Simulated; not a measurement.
System: Al, space group P6_3/mmc (No. 194).

Structure:
```xyz
4
Lattice="-2.8501 0.0000 0.0000 0.0000 4.9365 0.0000 1.4250 -2.4682 -4.6373" Properties=species:S:1:pos:R:3 pbc="T T T"
Al    0.0000    3.2910   -1.1593
Al   -1.4250    0.8227   -1.1593
Al   -1.4250   -0.8227   -3.4780
Al    0.0000    1.6455   -3.4780
```

Displacement pattern for amplitude 1 (x, y, z for each atom, in the order of the cell):
```csv
atom,x,y,z
Al1,-0.71,-0.71,0.00
Al2,-0.71,-0.71,0.00
Al3,0.71,0.71,0.00
Al4,0.71,0.71,0.00
```

Computed with an electronic-structure code: a normal mode of the cell frozen into a crystal at growing amplitude, by plane-wave density functional theory with PAW datasets, free energies less that of the undisturbed cell, pressure positive in compression; scalar-relativistic. Level: PBEsol, no spin polarisation.

- wave cutoff: 420 eV
- k mesh: 22×22×22
- occupations: Gaussian
- smearing width: 0.15 eV
- k shift: (0, 0, 0) (mesh steps)
- start: relaxed

What does the calculation give for the energy change, force along the mode and pressure against mode amplitude? The mode amplitude takes the values −0.300, −0.150, 0.000, 0.075, 0.225 Å.

The energy rises on both sides of the starting structure, which is therefore the lowest of these points. The energy change is 475.6 meV/cell at mode amplitude −0.300 Å and 159.5 meV/cell at 0.225 Å; the lowest computed point is at mode amplitude 0.000 Å (0.0 meV/cell), and no other minimum shows. The force along the mode falls from 3.17 eV/Å at mode amplitude −0.300 Å to −1.09 eV/Å at 0.225 Å, and changes sign near 0.00 Å. The pressure goes from 3.759 GPa at mode amplitude −0.300 Å to 1.284 GPa at 0.225 Å, not monotonically, with a low of 0.018 GPa at 0.000 Å.

```
mode amplitude, largest move (Å)  energy change (meV/cell)  force along the mode (eV/Å)  pressure (GPa)
                          -0.300                     475.6                         3.17           3.759
                          -0.150                     113.9                         1.58           0.922
                           0.000                       0.0                         0.00           0.018
                           0.075                      22.9                        -0.58           0.200
                           0.225                     159.5                        -1.09           1.284
```

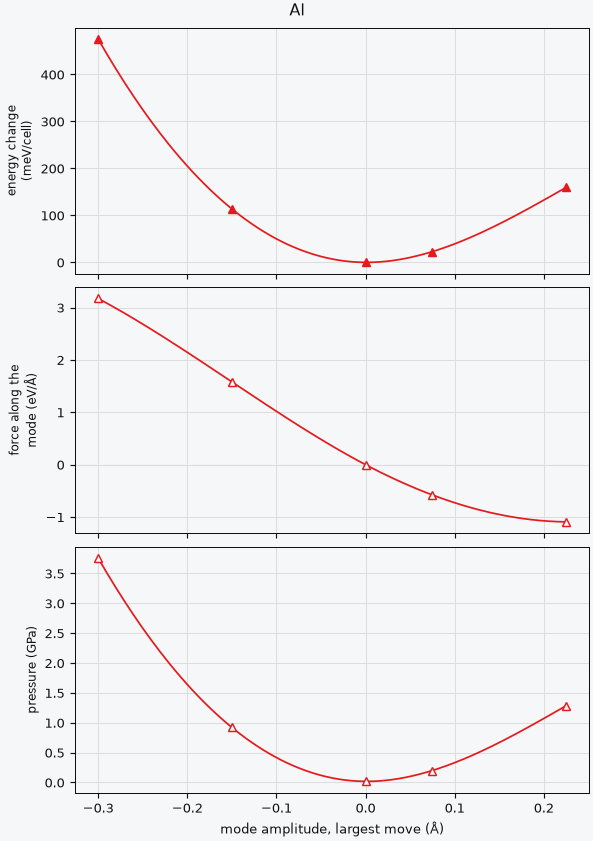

Timing: 5 of the runs behind this (PBEsol single point; inputs of 4 atoms) took 56 s to 2.6 min of wall time each (median 2.3 min), on 2 threads of AMD EPYC (Zen 3). Launch command: `dft run input.yaml --threads 2 --pin off --max-ram 5120MiB --backend cpu --events-out ev --progress --plain --runs-dir out`. The hosts were shared, and the program was a development build.
